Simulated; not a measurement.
System: YSe, space group Fm-3m (No. 225).

Structure:
```yaml
crystal:
  lattice:
    - [0.00000, 2.87500, 2.87500]
    - [2.87500, 0.00000, 2.87500]
    - [2.87500, 2.87500, 0.00000]
  atoms:
    - { symbol: Y, position: [0.00000, 0.00000, 0.00000] }
    - { symbol: Se, position: [0.50000, 0.50000, 0.50000] }
```

Computed with an electronic-structure code: one atom of a crystal moved over a plane, all else fixed, by plane-wave density functional theory with PAW datasets, free energies less that of the undisturbed cell. Level: PBEsol, no spin polarisation.

| setting | value |
| --- | --- |
| wave cutoff | 420 eV |
| k mesh | 14×14×14 |
| occupations | Gaussian |
| smearing width | 0.15 eV |
| k shift | (0, 0, 0) (mesh steps) |
| start | as given |
| moved atom | 1 |
| direction 1 | (0.7071, 0.7071, 0) (Cartesian unit vector) |
| direction 2 | (0, 0, 1) (Cartesian unit vector) |

Describe the result: the map of the energy change over displacement d2 and displacement d1. The grid: displacement d2 −0.2, −0.1, 0, 0.1, 0.2 Å; displacement d1 −0.2, −0.1, 0, 0.1, 0.2 Å.

At the origin the energy is lower than all eight neighbouring grid points, so a minimum lies at or close to the given structure. The energy change is least, 0.0000 eV/cell, at displacement d2 of 0 Å and displacement d1 of 0 Å, and largest, 0.2433 eV/cell, at displacement d2 of −0.2 Å and displacement d1 of −0.2 Å (and at equivalent points).

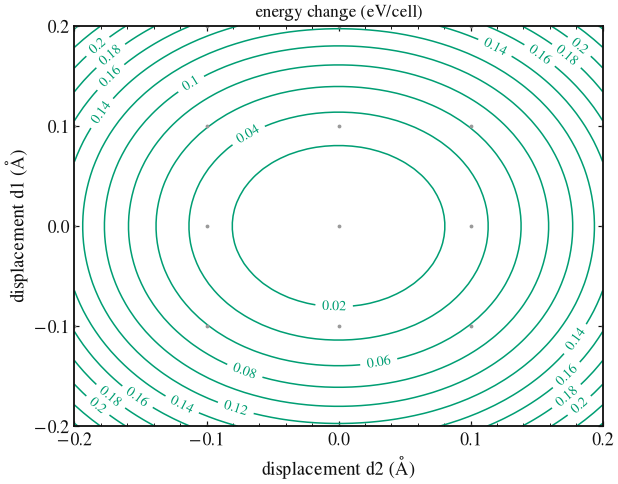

Note: no spin polarisation, a magnetic state may lie lower; reference crystal is not relaxed.

Timing: 9 of the runs behind this (PBEsol single point; inputs of 2 atoms) took 5.6 to 84 s of wall time each (median 29 s), on one thread of Arm Neoverse V1 or Arm Neoverse V2. Launch command: `dft run input.yaml --threads 1 --pin off --max-ram 2560MiB --backend cpu --events-out ev --progress --plain --runs-dir out`. The hosts were shared, and the program was a development build.
